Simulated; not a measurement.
Consider Cd$_{16}$Te$_{15}$As (cell with a defect).

The calculation's input:

```
crystal:
  lattice:
    - [-6.6192623122, -6.6192623122, 6.6192623122]
    - [6.6192623122, -6.6192623122, -6.6192623122]
    - [6.6192623122, 6.6192623122, 6.6192623122]
  atoms:
    - { symbol: Cd, position: [0.2541871677, 0.755232056, 0.0032424701], spin: 0.2 }
    - { symbol: Cd, position: [0.0, 0.75, 0.25] }
    - { symbol: Cd, position: [0.5, 0.5, 0.0] }
    - { symbol: Cd, position: [0.25, 0.5, 0.25] }
    - { symbol: Cd, position: [-0.003112526, 0.5005681362, 0.4963658119], spin: 0.2 }
    - { symbol: Cd, position: [0.75, 0.75, 0.5] }
    - { symbol: Cd, position: [0.48963088, 0.7388784655, 0.7353361742], spin: 0.2 }
    - { symbol: Cd, position: [0.0, 0.0, 0.0] }
    - { symbol: Cd, position: [0.75, 0.25, 0.0] }
    - { symbol: Cd, position: [0.5, 0.25, 0.25] }
    - { symbol: Cd, position: [0.25, 0.25, 0.5] }
    - { symbol: Cd, position: [0.0, 0.25, 0.75] }
    - { symbol: Cd, position: [0.75, 0.5, 0.75] }
    - { symbol: Cd, position: [0.75, 0.0, 0.25] }
    - { symbol: Cd, position: [0.5, 0.0, 0.5] }
    - { symbol: Cd, position: [0.2548507516, 0.0157252069, 0.7651570201], spin: 0.2 }
    - { symbol: As, position: [0.2615912849, 0.760474543, 0.7610509859], spin: 0.2 }
    - { symbol: Te, position: [0.0, 0.75, 0.0] }
    - { symbol: Te, position: [0.5, 0.5, 0.75] }
    - { symbol: Te, position: [0.25, 0.5, 0.0] }
    - { symbol: Te, position: [0.0, 0.5, 0.25] }
    - { symbol: Te, position: [0.75, 0.75, 0.25] }
    - { symbol: Te, position: [0.5, 0.75, 0.5] }
    - { symbol: Te, position: [0.0, 0.0, 0.75] }
    - { symbol: Te, position: [0.75, 0.25, 0.75] }
    - { symbol: Te, position: [0.5, 0.25, 0.0] }
    - { symbol: Te, position: [0.25, 0.25, 0.25] }
    - { symbol: Te, position: [0.0, 0.25, 0.5] }
    - { symbol: Te, position: [0.75, 0.5, 0.5] }
    - { symbol: Te, position: [0.75, 0.0, 0.0] }
    - { symbol: Te, position: [0.5, 0.0, 0.25] }
    - { symbol: Te, position: [0.25, 0.0, 0.5] }
  host:
    lattice:
      - [0.0, 3.3096311561, 3.3096311561]
      - [3.3096311561, 0.0, 3.3096311561]
      - [3.3096311561, 3.3096311561, 0.0]
    atoms:
      - { symbol: Cd, position: [0.0, 0.0, 0.0] }
      - { symbol: Te, position: [0.75, 0.75, 0.75] }
basis:
  ecutwfc: 420
  xc_grid: 2
kpoints:
  mp_grid: { grid: [2, 2, 2], shift: [0.5, 0.5, 0.5] }
hamiltonian:
  xc: pbe
scf:
  occupations: { method: gaussian, width: 0.01 }
output:
  forces: true
  stress: false
  eigenvalues: true
  populations: true
  charged_corrections:
    defect_position: [0.25, 0.75, 0.75]
    epsilon: [[12.6022, 0.0, 0.0], [0.0, 12.6022, 0.0], [0.0, 0.0, 12.6022]]
  write_density: true
  write_potential: true
  elf: true
  volumetric_format: npy
magnetization:
  spin_polarized: true
relax:
  adjacent_minimum: "off"
  f_tol: 0.025
  max_steps: 45
```

Run with:

```sh
dft run input.yaml --threads 4 --pin off --max-ram 8192MiB --backend cpu --events-out ev --progress --plain --runs-dir out
```

The fields are those of the relaxed geometry.

Spin-polarised.

The calculation used an electronic-structure code, DFT PBE, scalar-relativistic, plane waves, PAW.

Q: What will maps of the valence pseudo-density and electron localisation function show?

A: Cd–As (2.65 Å): the density is about 0.37 e/Å³ at the midpoint; the ELF is about 0.45 at the midpoint.
Cd–Te (2.88 Å): ρ is about 0.32 e/Å³ halfway; the ELF is about 0.50 at the midpoint and 0.15 at its lowest between the atoms.
Cd–Te (2.92 Å): ρ at the midpoint is about 0.29 e/Å³; the ELF peaks at about 0.70 in the valence shell of Te, 1.2 Å from its nucleus, and drops to about 0.15 between the two atoms.

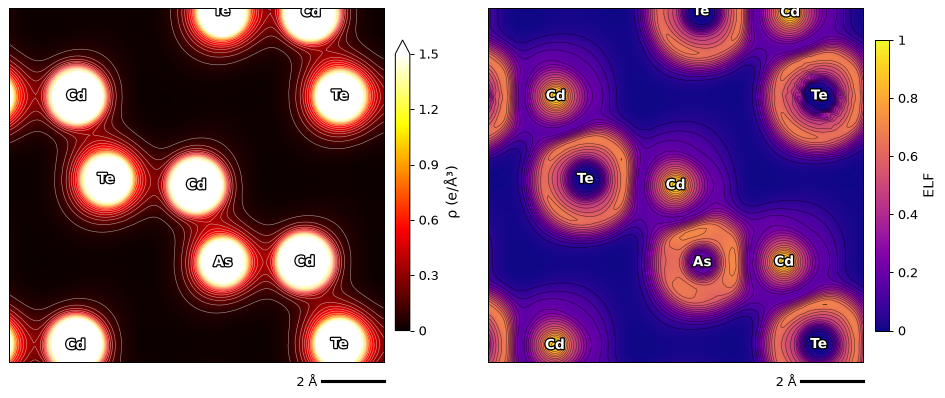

Computed valence pseudo-density and electron localisation function on the (100) plane of the calculation cell, in this order. 

In a PAW calculation such maps are meaningful between the atoms, not at the nuclei.

Cost: the PBE relaxation behind this (32 atoms in its input) needed 20 min (wall time) on 4 threads of Intel Xeon at 2.7 GHz, with a peak memory of 7.2 GiB. The machine was shared with other jobs. The program was a development build.
